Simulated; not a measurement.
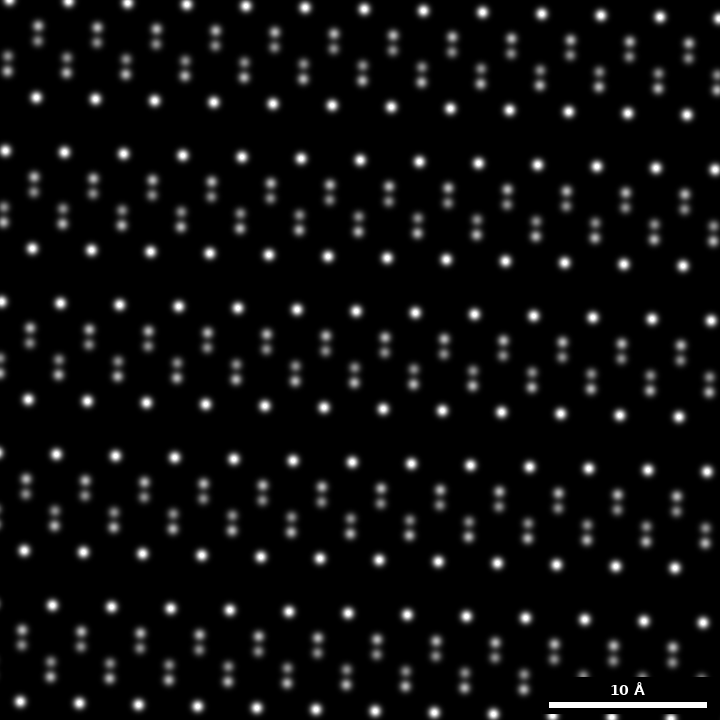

Dark-field STEM-like image of ZrSe3 (P2_1/m, No. 11). Simulation: incoherent imaging, intensity Z^1.6 per atom, probe width 0.58 Å, thin sample. Model: the end point of a relaxation with DFT, PAW plane waves, r2scan.

```
Se Zr
1.0
     5.49886    0.00000    0.00000
     0.00000    3.78065    0.00000
    -1.29028    0.00000    9.65226
Se Zr
6 2
Direct
  0.88567 0.75000 0.17752
  0.11433 0.25000 0.82248
  0.46016 0.75000 0.17981
  0.53984 0.25000 0.82019
  0.76264 0.75000 0.55291
  0.23736 0.25000 0.44709
  0.71429 0.25000 0.34760
  0.28571 0.75000 0.65240
```

### Along which zone axis is the crystal seen: [011], [210], [110] or [100]? (Directions equivalent by symmetry count as one.)

[100]. The projected cells are 3.52 × 5.46 Å, 93° for [011]; 1.79 × 9.66 Å, 92° for [210]; 3.12 × 9.68 Å, 94° for [110]; 3.78 × 9.65 Å, 90° for [100], and the image repeats as the [100] one does.

Timing: the run behind this (8 atoms in its input) took 3.9 min of wall time on 2 threads of Arm Neoverse V1, with a peak memory of 1.1 GiB. The host was shared, and the program was a development build.
